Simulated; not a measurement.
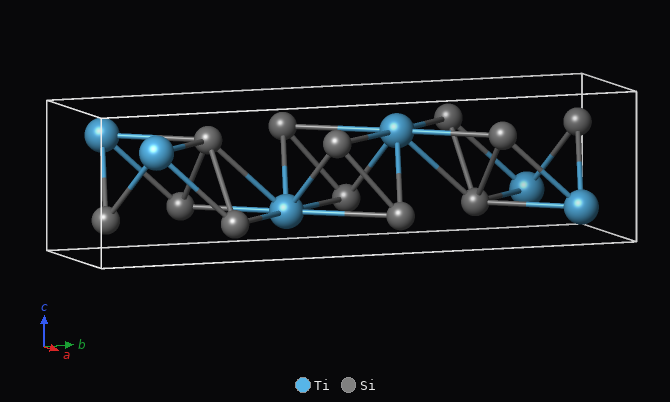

An orthographic ball-and-stick view of the structure, slightly off an axis. The parallelepiped is the conventional unit cell. Cell: a = 3.55 Å, b = 13.56 Å, c = 3.58 Å, α = 90.00°, β = 90.00°, γ = 90.00°.

The structure was taken from a structure listed in the Materials Project. Earlier steps of the study, as a rule a relaxation of our own, may have changed the cell and positions, so they can lie some per cent off the listed ones. It went into a calculation with the program.

### Summary of the structure:

Formula: TiSi$_{2}$. The structure has Cmcm (No. 63) symmetry and a base-centred orthorhombic lattice. Counting shared atoms by their share gives 4 Ti, 8 Si, or 12 atoms. Numbers of contacts at bonding distance: Ti 10 and Si 8. Some metal-metal contacts may not be counted.

Electronic-structure method: DFT PBE, scalar-relativistic, plane waves, PAW. Parameters: E_cut = 420 eV, k-points about 0.18 Å⁻¹ apart, Gaussian smearing of 0.1 eV, no spin polarisation.

### Metal or not?

No gap: in this calculation bands cross the Fermi level.

### List the Bader charges.

Ti +1.16 e; Si -0.72 to -0.44 e.

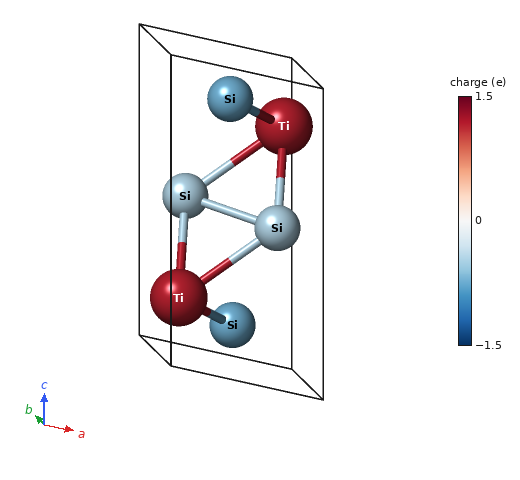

The atoms coloured by those charges. The run's cell of 6 atoms is drawn in a reduced setting, so axes and origin can differ from the first picture.

### Are forces and stress small enough to call this relaxed?

Yes. All forces vanish to within 0.01 eV/Å. The pressure is 0.0 GPa, close to zero.

A run of the PBE single point behind this (6 atoms in its input) took 2.4 min (wall time) on one thread of Arm Neoverse V2, with a peak memory of 1.1 GiB. The command was `dft run input.yaml --threads 1 --pin off --max-ram 2560MiB --backend cpu --events-out ev --progress --plain --runs-dir out`. The host was shared with other jobs. The program was a development build.
